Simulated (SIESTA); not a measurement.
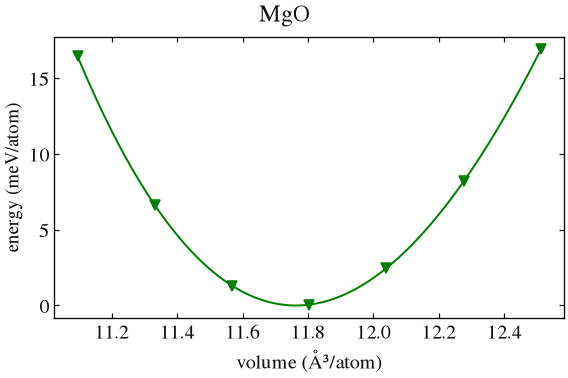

The plot gives the computed energy against volume for MgO, space group P6_3mc (No. 186).

Cell as given: a = 3.308 Å, b = 3.308 Å, c = 4.983 Å, α = 90.00°, β = 90.00°, γ = 120.00°; 4 atoms.

Method: DFT in numerical atomic orbitals with pseudopotentials, no spin polarisation; energies at scaled volumes of the given cell, shape and fractions fixed, counted from the fit's minimum, third-order Birch-Murnaghan fit (SIESTA 5.4.2). Level: LDA.

- k mesh: 9×9×6
- occupations: Fermi–Dirac
- smearing width: 0.05 eV
- potentials: PseudoDojo 0.4 standard, converted to PSML, two zetas on semicore shells
- program settings: basis DZP, mesh cutoff 800 Ry

This calculation gives: equilibrium volume 11.76 Å³/atom and bulk modulus 126 GPa.

Now the level changes from LDA to PBEsol. Predict the effect.

The equilibrium volume rises from 11.76 to 12.16 Å³/atom (+3.4 %) and the bulk modulus falls from 126 to 118 GPa (−6.3 %).

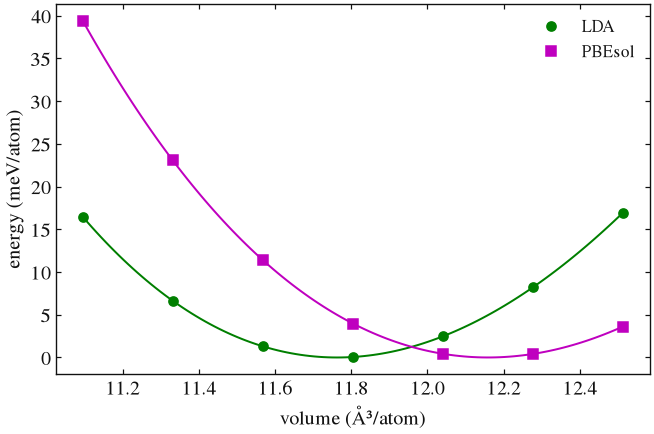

The two results together.

For both, limits of the calculation: mulliken charges mean little with such far-reaching orbitals; the atomic fractions, and in a volume scan the shape, are frozen while scaling, which makes layered, chain and framework solids too stiff.

V0 and the bulk modulus come from third-order Birch–Murnaghan fits.

Wall time of the runs with 4 atoms in the input: LDA single point (7 runs), 31 to 35 s each; PBEsol single point (7 runs), 35 to 38 s each; LDA equation of state, 3.9 min; PBEsol equation of state, 4.3 min. They ran on one thread of Arm Neoverse V2. Each time covers all that its run computed. The hosts were shared with other jobs.
